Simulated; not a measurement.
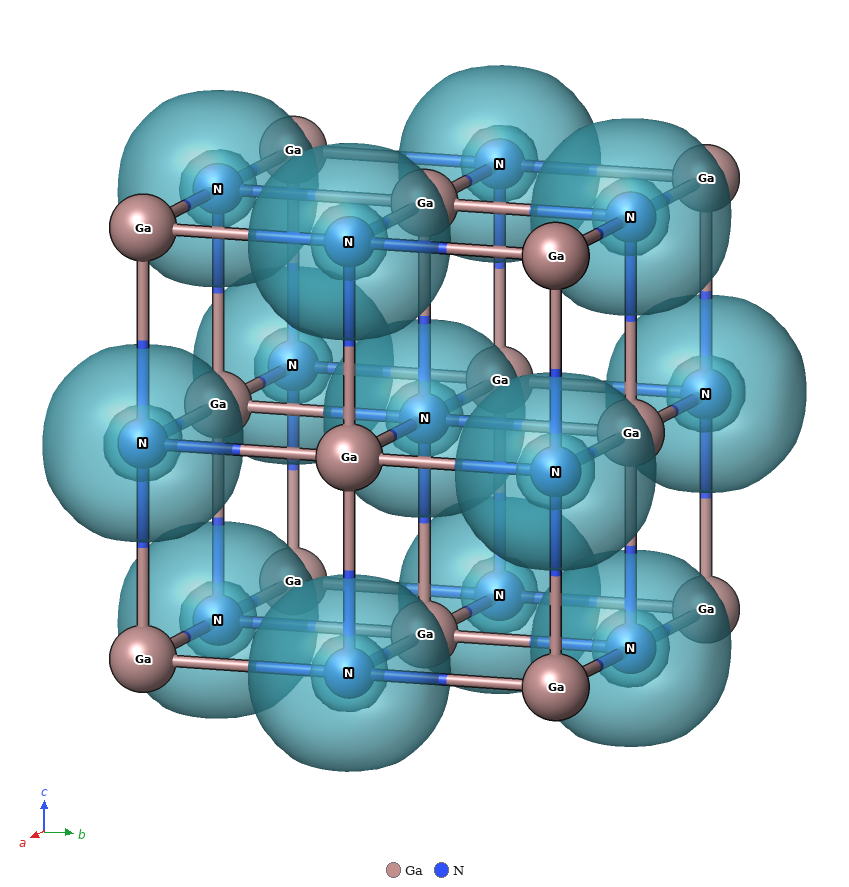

*GaN. Isosurface of the electron localisation function at 0.6 (cyan), seen slightly off an axis. Core shells and regions of very low density are left out. Sticks mark near contacts.*

Space group Fm-3m; a cell that goes back to a database of computed crystals (as listed there, or changed since), not necessarily the ambient phase; computed pressure about −9 GPa in this cell.

Level of theory: Kohn-Sham DFT of a periodic cell, HSE06 form with a typed share of exact exchange, built-in PAW.

**Describe the localisation domains.**

At this value the surface marks out four regions wrapped around N (the valence shell of each), counted in one cell of 8 atoms. Any copies at cell faces, edges or corners count once. Profiles from the grid: Ga–N (2.14 Å): the ELF peaks at about 0.85 in the valence shell of N, 0.7 Å from its nucleus, and is about 0.35 at the midpoint.

**Does the calculation give a band gap?**

It is gapped, with a Kohn–Sham gap of 1.4 eV on the k-point mesh, an upper bound to the gap of this method.

Cost: the run behind this (2 atoms in its input) needed 9.3 s (wall time) on 2 threads of Arm Neoverse V1, with a peak memory of 0.7 GiB. The command was `dft run input.yaml --threads 2 --pin off --max-ram 5632MiB --backend cpu --events-out ev --progress --plain --runs-dir out`. The host was shared with other jobs. The program was a development build.
